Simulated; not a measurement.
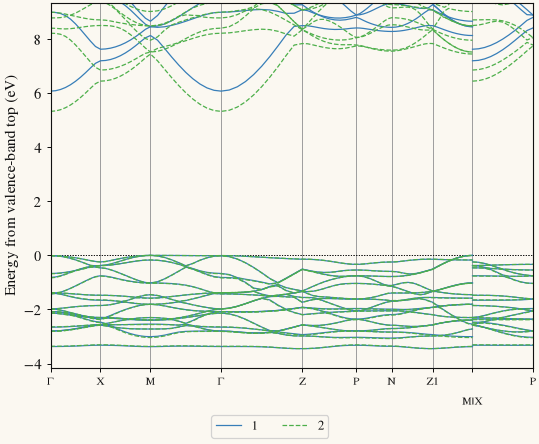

Band structures of SiO₂, space group I4/mmm (No. 139), 12 atoms in the primitive cell (a = 8.944 Å, c = 5.224 Å (tetragonal axes)), by two methods on the same cell. Each is counted from its own valence-band top.

Which curve is which? The methods: LDA, r2SCAN.

Answer. 1 is r2SCAN; 2 is LDA. r2SCAN gives a gap of 6.08 eV along the path and LDA gives a gap of 5.33 eV along the path.

Settings. r2SCAN: built-in PAW, no spin polarisation, no spin-orbit coupling, 6×6×6 k mesh, 500 eV cutoff, Fermi-Dirac smearing of 0.05 eV. LDA: built-in PAW, no spin polarisation, no spin-orbit coupling, 6×6×6 k mesh, 420 eV cutoff, Fermi-Dirac smearing of 0.05 eV.

In reduced coordinates of the cell that was run, X is (0, 0, 0.5), M is (−0.5, 0.5, 0.5), Z is (0.335, 0.335, −0.335), P is (0.25, 0.25, 0.25), N is (0, 0.5, 0) and Z1 is (−0.335, 0.665, 0.335). The PAW data sets were made with another functional. LDA, GGA and most meta-GGA functionals understate gaps. The usual form of SiO2 is α-quartz.

Wall times with 12 atoms in the input: LDA band structure, 32 s; r2SCAN band structure, 71 s. They ran on 4 threads of Intel Xeon at 2.5 GHz (Skylake/Cascade Lake). This isn't a like-for-like benchmark. The hosts were shared, so the times are rough. The program was a development build.
